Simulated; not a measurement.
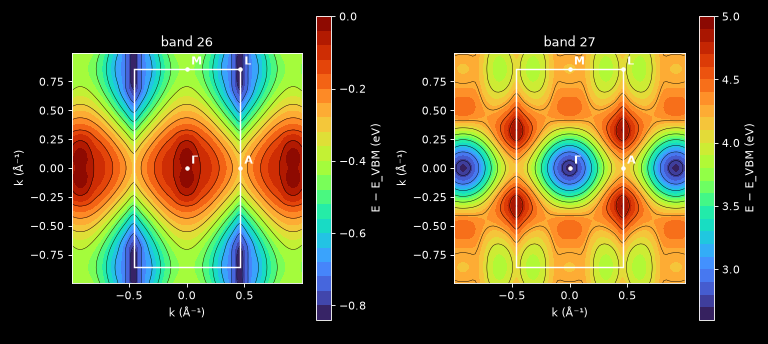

Two bands of MgSe (space group P6_3mc, No. 186) over the plane through Γ, A and M: the highest mostly filled and the lowest mostly empty one.

All numbers here come from an electronic-structure code, DFT PBE, scalar-relativistic, plane waves, PAW; levels and slopes on a dense k mesh at the converged density. No spin polarisation. Mesh 30×30×16, interpolated with the band slopes. Unrelaxed database geometry. The cell comes from a database of computed structures, not from a measurement.

Question: Give both levels and their distance at the named points.

Answer:
| point | lower band (eV) | upper band (eV) | distance (eV) |
| --- | --- | --- | --- |
| Γ | 0.00 | 2.67 | 2.67 |
| A | −0.29 | 4.18 | 4.47 |
| M | −0.43 | 4.19 | 4.62 |
| L | −0.84 | 4.07 | 4.90 |

Question: Where are the band edges of the whole zone?

Answer: The valence band has one maximum at Γ, principal masses 0.19, 3.50 and 3.50 mₑ; the conduction band has one minimum at Γ, principal masses 0.19, 0.20 and 0.20 mₑ. The gap is direct, 2.67 eV at this level of theory (semilocal functionals give gaps that are too small, and can reorder valleys that lie close).

Spin-orbit coupling, left out here, can change the gap, its kind, the place of the band edges and the masses, since the compound holds Se.

The run behind this (4 atoms in its input) took 7.2 min of wall time on one thread of Arm Neoverse N1, with a peak memory of 1.3 GiB. Launch command: `dft run input.yaml --threads 1 --pin off --max-ram 3072MiB --backend cpu --events-out ev --progress --plain --runs-dir out`. The host was shared, so the time is rough. The program was a development build.
